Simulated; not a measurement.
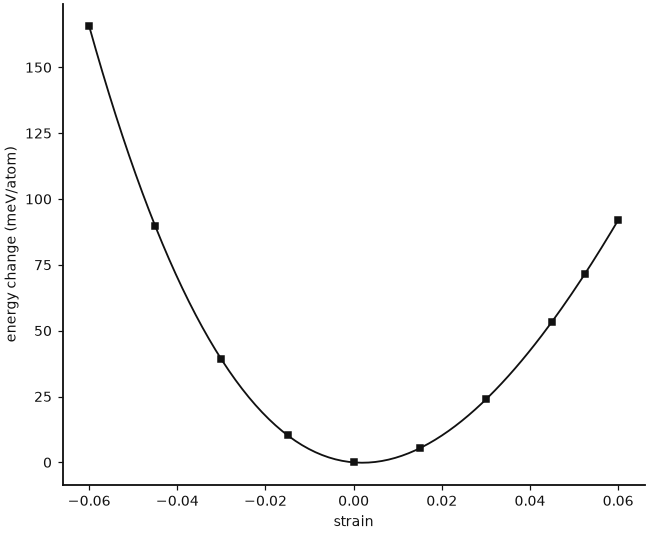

Plotted: energy change against strain for YSe, space group Fm-3m (No. 225).

Structure:
```yaml
crystal:
  lattice:
    - [0.00000, 2.87500, 2.87500]
    - [2.87500, 0.00000, 2.87500]
    - [2.87500, 2.87500, 0.00000]
  atoms:
    - { symbol: Y, position: [0.00000, 0.00000, 0.00000] }
    - { symbol: Se, position: [0.50000, 0.50000, 0.50000] }
```

Computed with an electronic-structure code: homogeneous strain of a crystal along one Voigt pattern with engineering shear, fractional coordinates fixed, by plane-wave density functional theory with PAW datasets, free energies less that of the undisturbed cell, pressure positive in compression; scalar-relativistic. Level: r2SCAN, no spin polarisation.

```
       setting                                                          value
   wave cutoff                                                         500 eV
        k mesh                                                       14×14×14
   occupations                                                       Gaussian
smearing width                                                        0.15 eV
       k shift                                         (0, 0, 0) (mesh steps)
         start                                                       as given
strain pattern  (1, 1, 0, 0, 0, 0) (xx yy zz yz xz xy with engineering shear)
```

From this curve and the settings, what does the calculation give for the tensile stress summed over the strain pattern and pressure at the same points?

The tensile stress summed over the strain pattern rises from −43.1 GPa at strain −0.0600 to 18.0 GPa at 0.0600, and changes sign near 0.002. The pressure falls from 15.5 GPa at strain −0.0600 to −6.7 GPa at 0.0600, and changes sign near 0.003.

```json
{"strain": "-0.0600", "tensile stress summed over the strain pattern (GPa)": "-43.1", "pressure (GPa)": "15.5"}
{"strain": "-0.0450", "tensile stress summed over the strain pattern (GPa)": "-29.5", "pressure (GPa)": "10.7"}
{"strain": "-0.0300", "tensile stress summed over the strain pattern (GPa)": "-18.1", "pressure (GPa)": "6.7"}
{"strain": "-0.0150", "tensile stress summed over the strain pattern (GPa)": "-8.7", "pressure (GPa)": "3.3"}
{"strain": "0.0000", "tensile stress summed over the strain pattern (GPa)": "-0.9", "pressure (GPa)": "0.5"}
{"strain": "0.0150", "tensile stress summed over the strain pattern (GPa)": "5.5", "pressure (GPa)": "-1.9"}
{"strain": "0.0300", "tensile stress summed over the strain pattern (GPa)": "10.6", "pressure (GPa)": "-3.8"}
{"strain": "0.0450", "tensile stress summed over the strain pattern (GPa)": "14.8", "pressure (GPa)": "-5.4"}
{"strain": "0.0525", "tensile stress summed over the strain pattern (GPa)": "16.5", "pressure (GPa)": "-6.1"}
{"strain": "0.0600", "tensile stress summed over the strain pattern (GPa)": "18.0", "pressure (GPa)": "-6.7"}
```

Note: no spin polarisation, a magnetic state may lie lower; reference crystal is not relaxed.

Cost: 10 of the runs behind this (r2SCAN single point; inputs of 2 atoms) needed 15 to 29 s of wall time each (median 28 s), on one thread of Arm Neoverse V1. Launch command: `dft run input.yaml --threads 1 --pin off --max-ram 2560MiB --backend cpu --events-out ev --progress --plain --runs-dir out`. The hosts were shared with other jobs. The program was a development build.
